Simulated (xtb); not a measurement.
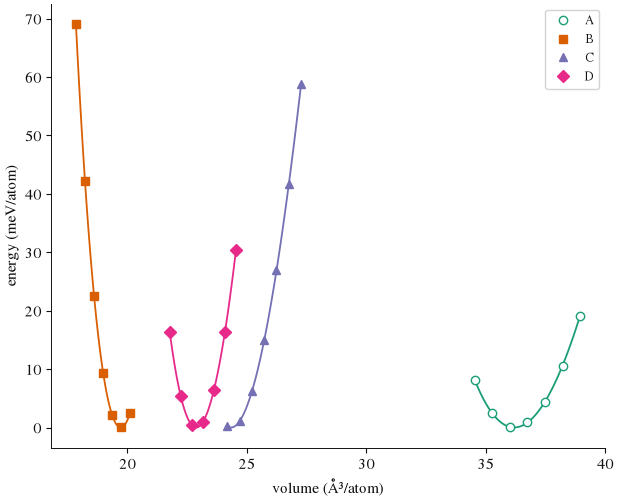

The plot gives the computed energy against volume, with one curve for each compound, for HfS₂, MoS₂, SnSe₂ and TmI₂ (all in space group P-3m1 (No. 164)). The labels are replaced by letters.

How it was computed, with xtb 6.7.1: interatomic potential or force field; energies at scaled volumes of the given cell, shape and fractions fixed, counted from the fit's minimum, third-order Birch-Murnaghan fit.

method GFN-FF; potentials GFN FF.

### Which letter stands for which compound?

A: TmI2; B: MoS2; C: SnSe2; D: HfS2.

Keep in mind: periodic GFN-FF energy per atom depends on the supercell; the atomic fractions, and in a volume scan the shape, are frozen while scaling, which makes layered, chain and framework solids too stiff.

Time and hardware: 4 timed runs behind this took 0.18 to 0.38 s of wall time each, on one thread of Arm Neoverse N1 or Arm Neoverse V1. Launch command: `xtb POSCAR --gfnff --grad`. The hosts were shared, so the times are rough.
